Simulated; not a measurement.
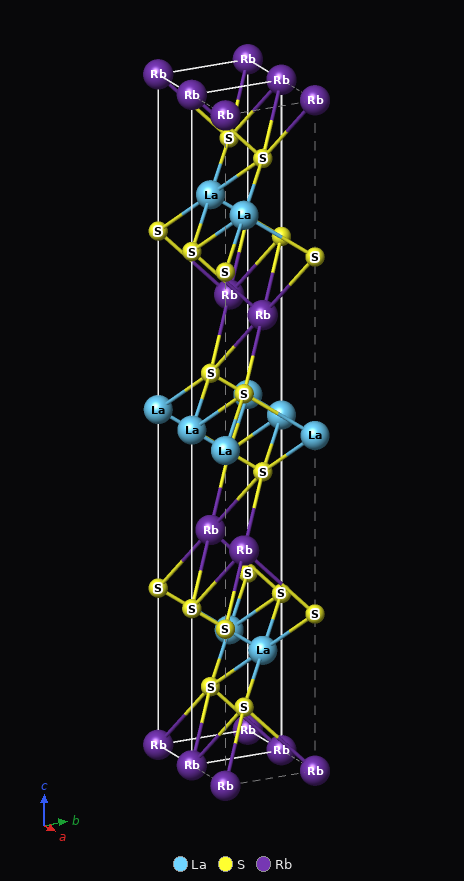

An orthographic ball-and-stick view of the structure, slightly off an axis. The structure is repeated 2×1×1 times; solid lines mark one conventional unit cell. Cell: a = 4.296 Å, b = 4.296 Å, c = 22.930 Å, α = 90.00°, β = 90.00°, γ = 120.00°.

Give a description of the structure.

Formula: RbLaS2. It is rhombohedral (trigonal R), space group R-3m (No. 166). The arrangement is known as α-NaFeO₂ type. With Z = 3, the cell contains 3 Rb, 3 La, 6 S. The coordination shell of La holds six S in a distorted octahedral arrangement at about 2.9 Å. Each S atom is coordinated by three La and three Rb in a distorted octahedral arrangement (about 2.9 Å to La, 3.4 Å to Rb). The coordination shell of Rb holds six S in a distorted octahedral arrangement at about 3.4 Å. With all bonds counted the structure is a three-dimensional framework. Leaving out the bonds to Rb, what remains is LaS2 layers parallel to (001).

The initial geometry was a measured structure from the Crystallography Open Database. Earlier steps of the study may have refined or changed the cell and positions. It went into a calculation with the program.

The run behind this (4 atoms in its input) took 7.3 s (wall time) on 2 threads (processor not recorded). The command was `dft run input.yaml --threads 2 --pin off --max-ram 5120MiB --backend cpu --events-out ev --progress --plain --runs-dir out`. The program was a development build.
